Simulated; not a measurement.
C₃N

Input

```
crystal:
  lattice:
    - [-1.4156691258, -2.4520108525, 0.0]
    - [-4.2470073773, 2.4520108525, 0.0]
    - [0.0, 0.0, -4.9782195863]
  atoms:
    - { symbol: C, position: [0.0, 0.6666666667, 0.5910253301] }
    - { symbol: C, position: [0.5, 0.1666666667, 0.5910253301] }
    - { symbol: "N", position: [0.0, 0.6666666667, 0.9089746699] }
    - { symbol: C, position: [0.5, 0.1666666667, 0.9089746699] }
    - { symbol: "N", position: [0.0, 0.3333333333, 0.0910253301] }
    - { symbol: C, position: [0.5, 0.8333333333, 0.0910253301] }
    - { symbol: C, position: [0.0, 0.3333333333, 0.4089746699] }
    - { symbol: C, position: [0.5, 0.8333333333, 0.4089746699] }
basis:
  ecutwfc: 420
kpoints:
  mp_grid: { grid: [8, 4, 4] }
hamiltonian:
  xc: pbe
  dispersion: d3bj
scf:
  occupations: { method: gaussian, width: 0.02 }
output:
  forces: true
  stress: true
  eigenvalues: true
  write_density: true
  write_potential: true
  elf: true
  volumetric_format: npy
relax:
  adjacent_minimum: "off"
  f_tol: 0.015
  max_steps: 60
  cell: { stress_tol: 0.15 }
```

Command:

```sh
dft run input.yaml --threads 1 --pin off --max-ram 2560MiB --backend cpu --events-out ev --progress --plain --runs-dir out
```

Below, planes, directions and counts refer to the conventional cell (a = 4.13 Å, b = 2.45 Å, c = 4.68 Å, α = 90.00°, β = 94.30°, γ = 90.00°).

The fields are those of the relaxed geometry.

Space group P2/m; a cell that goes back to a database of computed crystals (as listed there, or changed since), not necessarily the ambient phase.

Method: DFT PBE+D3(BJ), scalar-relativistic, plane waves, PAW.

Core electrons are frozen (PAW), and the valence fields are smoothed inside the atomic spheres.

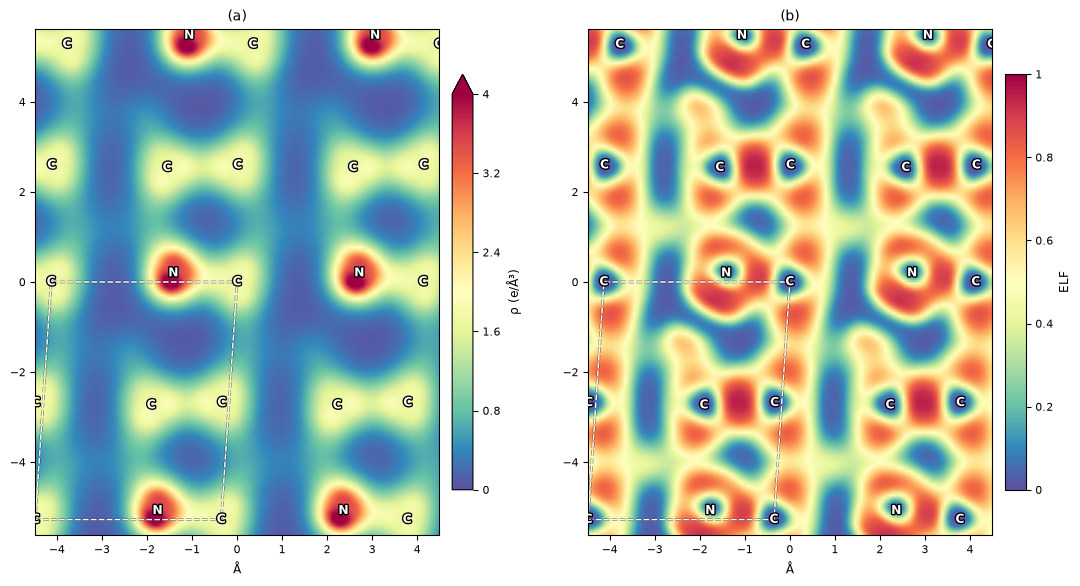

Figure 1. (a) valence charge density (pseudo); (b) ELF on the (011) plane of the conventional cell.

Describe what can be read from this map.

- The plane passes through C and N nuclei.
- Atoms just off the plane (N, 0.9 Å away and C, 0.7 Å away) can leave unmarked features too.
- C–N (1.43 Å): ρ at the midpoint is about 2 e/Å³; the ELF peaks at about 0.90 between the atoms: a covalent bond.
- C–C (1.57 Å): the density is about 1.6 e/Å³ at the midpoint; the ELF peaks at about 0.95 between the atoms, as expected for localised, covalent bonding.
- Between the atoms the lowest density in this plane is 0.08 e/Å³.

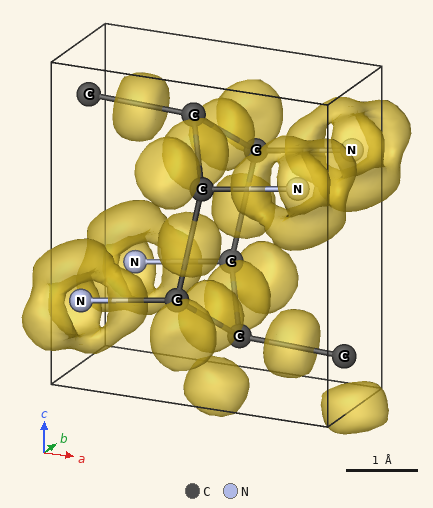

Figure 2. Isosurface of the ELF at 0.75 (yellow), seen slightly off an axis. Only the valence region is drawn (cores and ρ < 0.01 e/Å³ removed). Sticks mark near contacts.

Identify the bonds, lone pairs and shells in this picture.

The surface consists of nine regions between bonded C–C atoms (shared pairs) and two regions on N in which the atom's valence shell and bonds are merged, counted in one cell of 8 atoms. Any copies at cell faces, edges or corners count once. Profiles from the grid: C–C (1.50 Å): the ELF peaks at about 0.95 between the atoms: localised, covalent bonding.

Does the calculation make it a metal, or give it a gap?

It is gapped, with a Kohn–Sham gap of 1.9 eV at the computed k-points (the band edges may lie off the mesh, which would make the gap smaller).

Run time: the PBE+D3(BJ) cell relaxation behind this (8 atoms in its input) needed 33 s on one thread of Intel Xeon 6975P-C (Granite Rapids), with a peak memory of 0.4 GiB. The host was shared with other jobs. The program was a development build.
